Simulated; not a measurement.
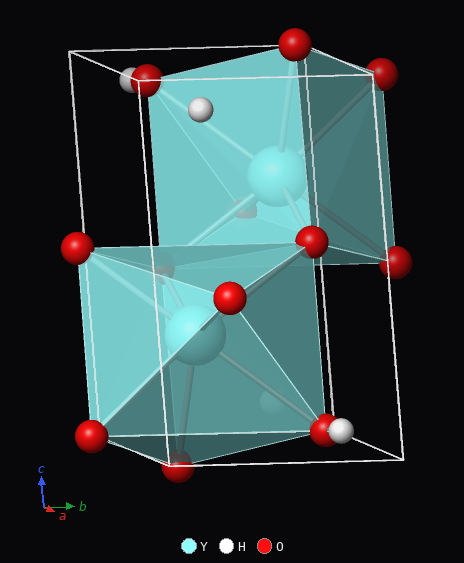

Structure drawing (polyhedral), viewed slightly off an axis. The parallelepiped is the conventional unit cell. Some atoms of the next cells are drawn as well.

YHO2, space group P2_1/m (No. 11), a = 4.303 Å, b = 3.638 Å, c = 5.964 Å, α = 90.00°, β = 108.95°, γ = 90.00°. Starting structure: a structure listed in the Materials Project. Earlier steps of the study, as a rule a relaxation of our own, may have changed the cell and positions, so they can lie some per cent off the listed ones. It was the input of a calculation with the program.

This one geometry was computed with an electronic-structure code (DFT, plane waves, PAW) at five levels of theory: PBE0, HSE06, PBE, PBE with spin-orbit coupling and r2SCAN. It was relaxed beforehand with r2SCAN.

> Which level gives the highest pressure at this volume, and what does that say about its equilibrium volume?

Highest: PBE (2.7 GPa) and PBE with spin-orbit coupling (2.7 GPa), which points to the largest equilibrium volume. Lowest, with the smallest volume: PBE0 (-0.7 GPa) and HSE06 (-0.7 GPa). Levels within 0.5 GPa of each other can't be told apart.

> How does the band gap change with the level of theory?

PBE with spin-orbit coupling: a gap of 4.24 eV, indirect; PBE: a gap of 4.24 eV, indirect; r2SCAN: a gap of 4.78 eV, indirect; HSE06: a gap of 5.78 eV, indirect; PBE0: a gap of 6.51 eV, indirect.

> Collect the results in a table.

| level | cutoff (eV) | k-mesh of the run's cell | gap (eV) | pressure (GPa) |
| --- | --- | --- | --- | --- |
| PBE0 | 420 | 4×4×4 | 6.51 | -0.7 |
| HSE06 | 420 | 4×4×4 | 5.78 | -0.7 |
| PBE | 420 | 6×8×4 | 4.24 | 2.7 |
| PBE with spin-orbit coupling | 420 | 6×8×4 | 4.24 | 2.7 |
| r2SCAN | 500 | 6×8×4 | 4.78 | 0.0 |

Gaps are taken on the k-mesh, the band path or extra points of each run.

Time and hardware: 5 timed runs behind this (inputs of 8 atoms) took 6.4 to 88 s of wall time each (median 26 s), on 4 threads of Intel Xeon Platinum 8375C (Ice Lake). Among them: PBE band structure, 6.4 s; r2SCAN single point, 9.9 s; HSE06 single point, 86 s; PBE0 single point, 88 s. Launch command: `dft run input.yaml --threads 4 --pin off --max-ram 5529MiB --backend cpu --events-out ev --progress --plain --runs-dir out`. The times give a sense of scale, and aren't a controlled comparison. The hosts were shared with other jobs. The program was a development build.
